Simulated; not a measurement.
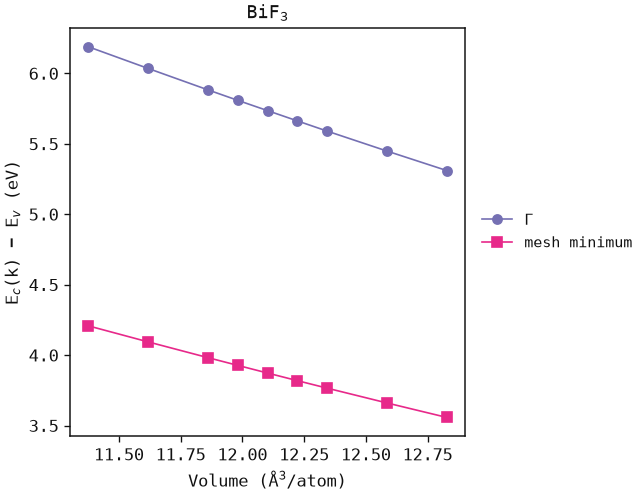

Lowest conduction level at Γ, counted from the valence-band top at W, and the lowest one over the whole k mesh (the mesh minimum, which lies off that point).

System: BiF₃, space group Fm-3m, 4 atoms in the primitive cell. The cell is scaled at fixed shape and fractional positions. Computed with an electronic-structure code: LDA, all-electron LAPW, no spin polarisation, no spin-orbit coupling, 8×8×8 k mesh.

**How does each level move from 11.38 Å³/atom to 12.83 Å³/atom?**

Γ falls by 0.88 eV and the mesh minimum falls by 0.65 eV.

**What are the deformation potentials dE/d ln V?**

Straight lines against ln V have slopes of −7.3 eV at Γ and −5.4 eV at the mesh minimum.

The values:
```csv
volume,Γ (eV),mesh minimum (eV),pressure (GPa)
11.38 Å³/atom,6.19,4.21,−3.5
11.62 Å³/atom,6.04,4.09,−6.4
11.86 Å³/atom,5.88,3.98,−9.0
11.98 Å³/atom,5.81,3.93,−10.1
12.10 Å³/atom,5.74,3.87,−11.2
12.22 Å³/atom,5.66,3.82,−12.3
12.34 Å³/atom,5.59,3.77,−13.2
12.59 Å³/atom,5.45,3.66,−15.0
12.83 Å³/atom,5.31,3.56,−16.6
```

Spin-orbit coupling is left out, which matters for Bi. The lowest empty level at Γ is threefold here, not the s-like one.

Cost: 9 timed runs behind this (inputs of 4 atoms) took 23 to 46 s of wall time each (median 27 s), on one thread of Arm Neoverse V1 or Arm Neoverse V2. Launch command: `dft run input.yaml --threads 1 --pin off --max-ram 4096MiB --backend cpu --events-out ev --progress --plain --runs-dir out`. The hosts were shared, so the times are rough. The program was a development build.
